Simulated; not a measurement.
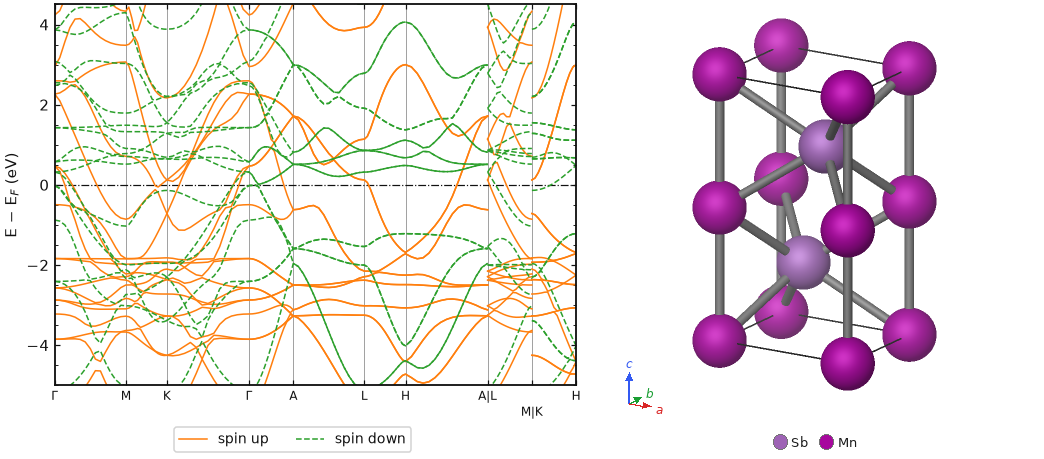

Band structure, beside the structure. Energies are counted from the Fermi level.

System: NiAs-type MnSb, space group P6_3/mmc (No. 194), 4 atoms in the cell.

```cif
data_structure
_symmetry_space_group_name_H-M 'P 1'
_symmetry_Int_Tables_number 1
_cell_length_a 4.1500
_cell_length_b 4.1500
_cell_length_c 5.7800
_cell_angle_alpha 90.000
_cell_angle_beta 90.000
_cell_angle_gamma 120.000
_cell_volume 86.21
loop_
_atom_site_label
_atom_site_type_symbol
_atom_site_fract_x
_atom_site_fract_y
_atom_site_fract_z
_atom_site_occupancy
Sb1 Sb 0.66667 0.33333 0.75000 1
Sb2 Sb 0.33333 0.66667 0.25000 1
Mn1 Mn 0.00000 0.00000 0.50000 1
Mn2 Mn 0.00000 0.00000 0.00000 1
```

Level of theory: PBEsol, built-in PAW, collinear spin, ferromagnetic start, no spin-orbit coupling, 7×7×5 k mesh, 420 eV cutoff, Fermi-Dirac smearing of 0.05 eV.

Q: Metal, semiconductor or insulator?

A: A metal: bands cross the Fermi level along this path.

Q: Which levels at M lie nearest to the Fermi level?

A: At M the nearest levels lie 0.86 eV below and 0.52 eV above the Fermi level.

The run ends ferromagnetic, with 6.70 μB a cell. Spin-orbit coupling is left out, which matters for Sb. The magnetic state is the one that this start led to; another may lie lower. The PAW data sets were made with another functional. The cell is at −7 GPa in this functional. Bands are joined in order of energy, so crossings between the computed points show as kinks or gaps.

The PBEsol band structure behind this (4 atoms in its input) needed 27 s on 2 threads of Arm Neoverse V1, with a peak memory of 0.62 GiB. The command was `dft run input.yaml --threads 2 --pin off --max-ram 5632MiB --backend cpu --events-out ev --progress --plain --runs-dir out`. The host was shared, and the program was a development build.
